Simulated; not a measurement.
**Run report: W13Se29 (charge −1), geometry relaxation (part 5 of 5)**

Continued. System: W13Se29 (defect cell, 42 atoms in the cell, total charge −1). Method: DFT PBE+D3(BJ), scalar-relativistic, plane waves, PAW, spin-polarised; cutoff 420 eV, 2×2×2 k-mesh, Gaussian smearing of 0.01 eV, collinear spins. The structure derives from an entry of the Crystallography Open Database.

Trajectory as extended XYZ, continued:
```
42
Lattice="8.1975 -2.8397 0.0000 -6.5580 -5.6794 0.0000 0.0000 0.0000 -12.7885" Properties=species:S:1:pos:R:3:forces:R:3 step=8 energy=-293629.70772
Se   -3.2791   -4.4602   -9.5898   -0.0205  -0.0437  -0.0079
W     0.1225   -3.7819   -9.5923    0.0379  -0.0207   0.0006
W     6.5621   -3.7175   -9.5923    0.0714   0.0754   0.0001
W     3.2934   -3.7175   -9.5923    0.0083  -0.0090  -0.0046
W     1.5703   -0.9533   -9.5916   -0.1066  -0.0168  -0.0011
W     1.5305   -6.6042   -9.5911   -0.0321   0.0093   0.0017
W    -1.5832   -6.6457   -9.5914    0.1074   0.0319  -0.0087
W    -1.6387   -4.7235   -3.1949   -0.0021  -0.0018  -0.0012
W     1.6454   -4.7213   -3.1950    0.0024   0.0078  -0.0001
W    -0.0004   -1.8819   -3.1948    0.0016  -0.0008  -0.0008
W     4.9197   -4.7257   -3.1945   -0.0005   0.0053  -0.0052
W     3.2775   -1.8906   -3.1949   -0.0042  -0.0034   0.0003
W    -4.9147   -4.7276   -3.1948    0.0028   0.0019  -0.0003
W    -0.0001   -7.5698   -3.1951   -0.0004  -0.0021   0.0003
Se   -3.2774   -3.7782   -4.8843    0.0009  -0.0024  -0.0056
Se    0.0042   -3.7776   -4.8796    0.0018   0.0016  -0.0026
Se    6.5549   -3.7817   -4.8861    0.0020   0.0001  -0.0029
Se    3.2858   -3.7800   -4.8873    0.0018  -0.0009  -0.0054
Se    1.6403   -0.9406   -4.8820   -0.0025   0.0013  -0.0012
Se    1.6396   -6.6181   -4.8778    0.0006  -0.0012  -0.0020
Se   -1.6410   -6.6200   -4.8781    0.0006   0.0023  -0.0025
Se   -1.4759   -4.7428  -11.3300    0.0024  -0.0116  -0.0059
Se    1.7154   -4.7248  -11.2867   -0.0247   0.0145  -0.0051
Se   -0.0387   -1.9045  -11.2736    0.0271   0.0403   0.0136
Se    4.9224   -4.6769  -11.2394   -0.0097  -0.0442   0.0143
Se    3.2663   -1.8274  -11.2795   -0.0043  -0.0149  -0.0343
Se   -5.0756   -4.7485  -11.3349   -0.0003  -0.0122  -0.0165
Se   -0.0210   -7.5703  -11.3338   -0.0244   0.0016   0.0279
Se   -3.2773   -3.7781   -1.5051   -0.0003  -0.0057   0.0029
Se    0.0045   -3.7776   -1.5102   -0.0003   0.0008   0.0020
Se    6.5549   -3.7815   -1.5034    0.0046   0.0018  -0.0019
Se    3.2857   -3.7799   -1.5019   -0.0011  -0.0009  -0.0017
Se    1.6402   -0.9407   -1.5075   -0.0009   0.0033  -0.0030
Se    1.6393   -6.6180   -1.5124    0.0017  -0.0025   0.0027
Se   -1.6409   -6.6202   -1.5122    0.0007   0.0049   0.0050
Se   -1.4739   -4.7439   -7.8534   -0.0011  -0.0069   0.0180
Se    1.7157   -4.7238   -7.8972   -0.0258   0.0099   0.0106
Se   -0.0395   -1.9053   -7.9105    0.0310   0.0450  -0.0096
Se    4.9220   -4.6801   -7.9481   -0.0059  -0.0356  -0.0024
Se    3.2666   -1.8281   -7.9044   -0.0086  -0.0181   0.0428
Se   -5.0754   -4.7499   -7.8468   -0.0104  -0.0071   0.0203
Se   -0.0217   -7.5717   -7.8489   -0.0201   0.0033  -0.0302
42
Lattice="8.1975 -2.8397 0.0000 -6.5580 -5.6794 0.0000 0.0000 0.0000 -12.7885" Properties=species:S:1:pos:R:3:forces:R:3 step=9 energy=-293629.70966
Se   -3.2858   -4.4748   -9.5917    0.0069   0.0136   0.0051
W     0.1230   -3.7806   -9.5909   -0.0084   0.0092   0.0015
W     6.5662   -3.7143   -9.5907   -0.0211  -0.0120   0.0012
W     3.2916   -3.7229   -9.5907    0.0182  -0.0034   0.0007
W     1.5632   -0.9535   -9.5909   -0.0043  -0.0114   0.0021
W     1.5270   -6.6024   -9.5907   -0.0093  -0.0011   0.0013
W    -1.5787   -6.6430   -9.5908    0.0220  -0.0206  -0.0004
W    -1.6374   -4.7221   -3.1959    0.0005   0.0000   0.0005
W     1.6474   -4.7190   -3.1959    0.0000  -0.0011   0.0010
W     0.0010   -1.8804   -3.1958   -0.0006   0.0020   0.0005
W     4.9212   -4.7243   -3.1958    0.0008   0.0014  -0.0011
W     3.2789   -1.8897   -3.1958    0.0002   0.0008   0.0004
W    -4.9129   -4.7258   -3.1959   -0.0014  -0.0017   0.0003
W     0.0010   -7.5684   -3.1959    0.0008   0.0007   0.0009
Se   -3.2758   -3.7771   -4.8859    0.0003   0.0014  -0.0001
Se    0.0057   -3.7759   -4.8805    0.0006   0.0000  -0.0008
Se    6.5565   -3.7800   -4.8874   -0.0006  -0.0007   0.0010
Se    3.2877   -3.7788   -4.8891    0.0005   0.0003  -0.0008
Se    1.6417   -0.9391   -4.8827   -0.0008  -0.0003  -0.0011
Se    1.6408   -6.6163   -4.8784    0.0001  -0.0003   0.0007
Se   -1.6398   -6.6184   -4.8791   -0.0002  -0.0004   0.0002
Se   -1.4746   -4.7427  -11.3300   -0.0027  -0.0039   0.0021
Se    1.7120   -4.7230  -11.2880   -0.0016  -0.0039   0.0045
Se   -0.0384   -1.9019  -11.2745    0.0055   0.0000   0.0104
Se    4.9234   -4.6895  -11.2301   -0.0006   0.0188  -0.0069
Se    3.2662   -1.8312  -11.2773   -0.0039  -0.0005  -0.0016
Se   -5.0816   -4.7509  -11.3390    0.0041  -0.0030   0.0130
Se   -0.0242   -7.5709  -11.3336   -0.0028   0.0055   0.0026
Se   -3.2758   -3.7770   -1.5058    0.0002   0.0007  -0.0008
Se    0.0058   -3.7759   -1.5112    0.0000   0.0001  -0.0004
Se    6.5564   -3.7800   -1.5042    0.0006  -0.0001  -0.0026
Se    3.2878   -3.7788   -1.5024   -0.0007   0.0003  -0.0013
Se    1.6417   -0.9391   -1.5089   -0.0004  -0.0001  -0.0004
Se    1.6408   -6.6163   -1.5134    0.0003  -0.0004  -0.0013
Se   -1.6398   -6.6183   -1.5127   -0.0001  -0.0007  -0.0013
Se   -1.4748   -4.7426   -7.8520   -0.0049  -0.0023  -0.0026
Se    1.7119   -4.7229   -7.8933   -0.0015  -0.0038  -0.0059
Se   -0.0384   -1.9020   -7.9071    0.0057   0.0013  -0.0110
Se    4.9234   -4.6888   -7.9513   -0.0006   0.0147   0.0086
Se    3.2661   -1.8310   -7.9043   -0.0040  -0.0015   0.0014
Se   -5.0812   -4.7509   -7.8428    0.0046  -0.0023  -0.0151
Se   -0.0244   -7.5707   -7.8477   -0.0013   0.0045  -0.0044
42
Lattice="8.1975 -2.8397 0.0000 -6.5580 -5.6794 0.0000 0.0000 0.0000 -12.7885" Properties=species:S:1:pos:R:3:forces:R:3 step=10 energy=-293629.70966
Se   -3.2858   -4.4748   -9.5917    0.0068   0.0135   0.0051
W     0.1230   -3.7806   -9.5909   -0.0084   0.0092   0.0015
W     6.5662   -3.7143   -9.5907   -0.0211  -0.0119   0.0012
W     3.2916   -3.7229   -9.5907    0.0182  -0.0034   0.0007
W     1.5632   -0.9535   -9.5909   -0.0043  -0.0113   0.0021
W     1.5270   -6.6024   -9.5907   -0.0093  -0.0012   0.0013
W    -1.5787   -6.6430   -9.5908    0.0220  -0.0206  -0.0004
W    -1.6374   -4.7221   -3.1959    0.0005   0.0000   0.0005
W     1.6474   -4.7190   -3.1959    0.0000  -0.0011   0.0010
W     0.0010   -1.8804   -3.1958   -0.0006   0.0020   0.0005
W     4.9212   -4.7243   -3.1958    0.0008   0.0014  -0.0010
W     3.2789   -1.8897   -3.1958    0.0002   0.0008   0.0004
W    -4.9129   -4.7258   -3.1959   -0.0014  -0.0018   0.0003
W     0.0010   -7.5684   -3.1959    0.0008   0.0007   0.0009
Se   -3.2758   -3.7771   -4.8859    0.0003   0.0014  -0.0001
Se    0.0057   -3.7759   -4.8805    0.0006   0.0000  -0.0008
Se    6.5565   -3.7800   -4.8874   -0.0006  -0.0007   0.0010
Se    3.2877   -3.7788   -4.8891    0.0005   0.0003  -0.0008
Se    1.6417   -0.9391   -4.8827   -0.0008  -0.0003  -0.0011
Se    1.6408   -6.6163   -4.8784    0.0001  -0.0003   0.0007
Se   -1.6398   -6.6184   -4.8791   -0.0002  -0.0004   0.0002
Se   -1.4746   -4.7427  -11.3300   -0.0027  -0.0039   0.0020
Se    1.7120   -4.7230  -11.2880   -0.0015  -0.0039   0.0044
Se   -0.0384   -1.9019  -11.2745    0.0055   0.0001   0.0104
Se    4.9234   -4.6895  -11.2301   -0.0006   0.0188  -0.0069
Se    3.2662   -1.8312  -11.2773   -0.0039  -0.0005  -0.0015
Se   -5.0816   -4.7509  -11.3390    0.0041  -0.0030   0.0131
Se   -0.0242   -7.5709  -11.3336   -0.0028   0.0055   0.0026
Se   -3.2758   -3.7770   -1.5058    0.0002   0.0007  -0.0009
Se    0.0058   -3.7759   -1.5112    0.0000   0.0001  -0.0004
Se    6.5564   -3.7800   -1.5042    0.0006  -0.0001  -0.0026
Se    3.2878   -3.7788   -1.5024   -0.0007   0.0003  -0.0014
Se    1.6417   -0.9391   -1.5089   -0.0004  -0.0001  -0.0004
Se    1.6408   -6.6163   -1.5134    0.0003  -0.0004  -0.0013
Se   -1.6398   -6.6183   -1.5127   -0.0001  -0.0007  -0.0013
Se   -1.4748   -4.7426   -7.8520   -0.0049  -0.0023  -0.0025
Se    1.7119   -4.7229   -7.8933   -0.0015  -0.0038  -0.0059
Se   -0.0384   -1.9020   -7.9071    0.0057   0.0014  -0.0109
Se    4.9234   -4.6888   -7.9513   -0.0006   0.0147   0.0086
Se    3.2661   -1.8310   -7.9043   -0.0040  -0.0015   0.0014
Se   -5.0812   -4.7509   -7.8428    0.0046  -0.0023  -0.0152
Se   -0.0244   -7.5707   -7.8477   -0.0013   0.0045  -0.0045
```

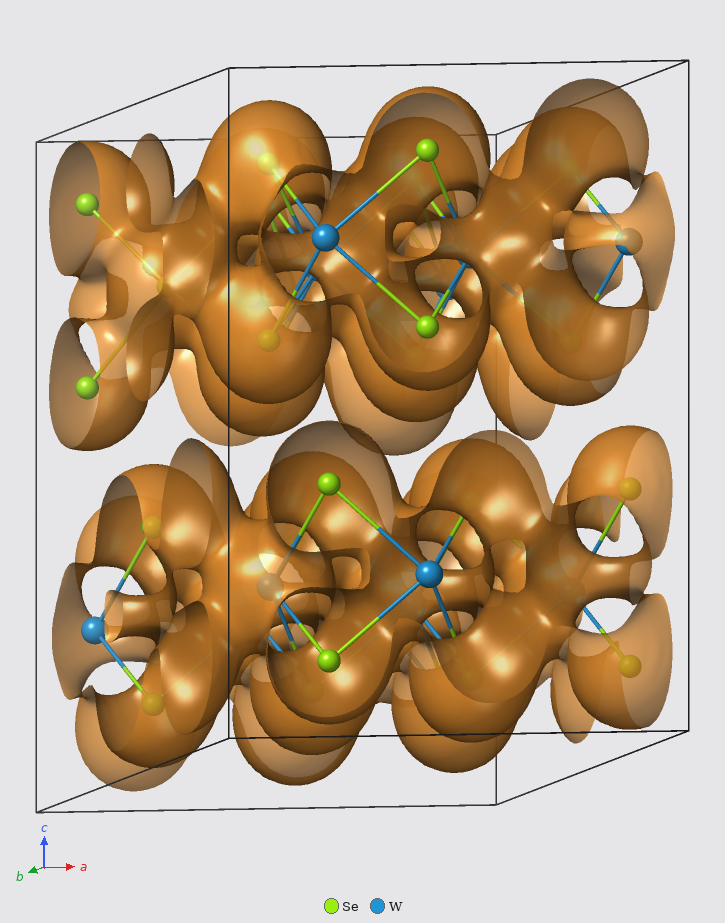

Isosurface of the valence electron density at 0.3 e/Å³ (orange), seen at an oblique angle. Sticks mark near contacts. The outline is the calculation cell. At this value the density is joined into sheets; it holds about 90 % of the electrons treated as valence (semicore included). On the grid the lowest density along these lines, outside the cores, is 0.58 e/Å³ (W–Se, 2.51 Å), 0.5 e/Å³ (Se–Se, 2.52 Å), 0.54 e/Å³ (W–Se, 2.55 Å) and 0.36 e/Å³ (W–Se, 2.75 Å). The fields are those of the smooth PAW valence density.

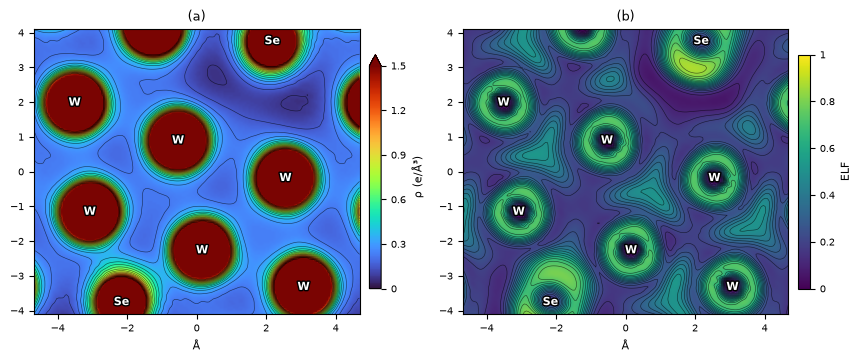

(a) valence charge density (pseudo); (b) electron localisation function on the (001) plane of the calculation cell. Atoms in the plane: Se and W. W–Se (2.75 Å): the density is about 0.36 e/Å³ at the midpoint; the ELF is about 0.40 at the midpoint. Away from the nuclei the density in this plane falls to 0.06 e/Å³ at its lowest. The strong features right at W lie inside the PAW spheres (semicore, d or f shells) and say nothing about bonding.

Results in brief:

| quantity | value |
| --- | --- |
| outcome | converged |
| electrons treated | 647 |
| free energy | −293629.7097 eV |
| Fermi energy | 13.734 eV |
| gap on the k-point mesh | none (metallic) |
| net moment of the cell | 0.00 μB |
| integrated absolute moment | 0.00 μB |
| final volume | 833.56 Å³ |
| largest force (length of the vector) at the end | 0.030 eV/Å |
| hardware | 8 threads of AMD EPYC (Zen 3), 189 GiB of memory available, shared host |
| wall time | 28 min (CPU time 3.4 h) |
| peak memory | 11 GiB |

Warnings of the run: starting moments were lost or changed. The cell is charged and computed with a neutralising background, so its energy and pressure depend on the cell and aren't those of a real crystal. Spin–orbit coupling is left out, which matters for W.
